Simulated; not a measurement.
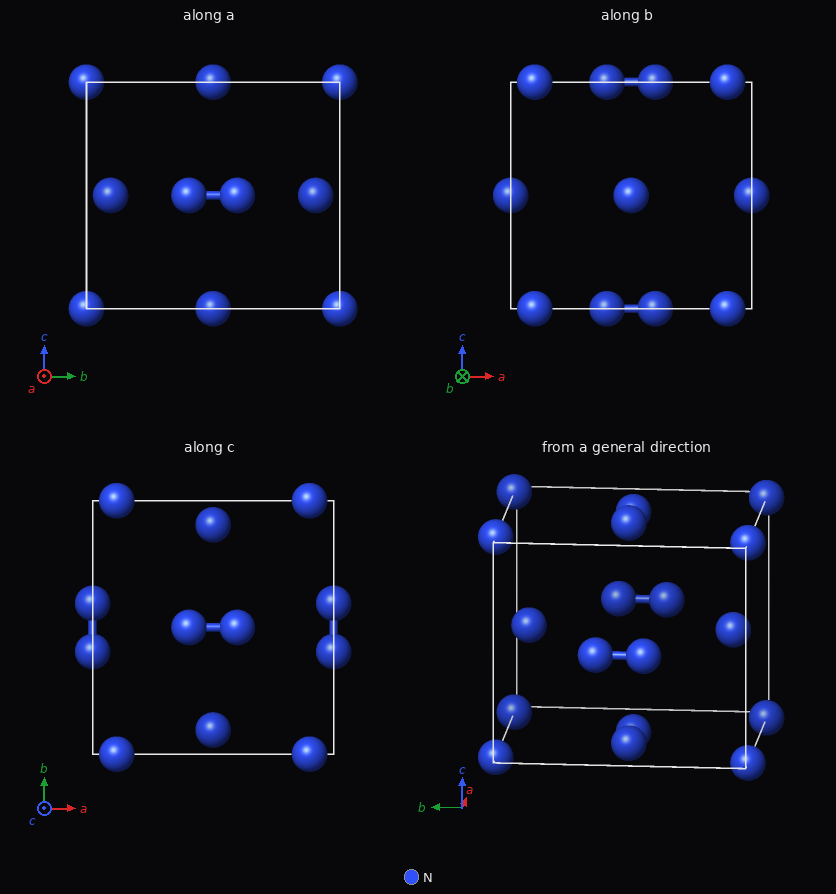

This ball-and-stick model is shown along the a axis, along the b axis, along the c axis and from a general direction. The parallelepiped is the conventional unit cell.

The cell is given by a = 5.46 Å, b = 5.74 Å, c = 5.13 Å, α = 90.00°, β = 90.00°, γ = 90.00°.

Q: How many atoms make up the cell?

A: 8 (nitrogen), counting shared atoms by their share.

Q: What lattice type does the structure have?

A: Base-centred orthorhombic.

Q: Space group?

A: Cmmm (No. 65), with N on 4g and N on 4j.

Q: Does the bonding give isolated units, chains, sheets or a framework?

A: The bonds build separate N2 groups.

The cell started as a structure listed in the Materials Project. The cell was then strained or its atoms displaced on purpose. It was run through an electronic-structure code as a DFT input.

The HSE06 single point behind this (4 atoms in its input) took 11 s of wall time on 4 threads of Intel Xeon 6975P-C (Granite Rapids), with a peak memory of 1.1 GiB. The host was shared with other jobs. The program was a development build.
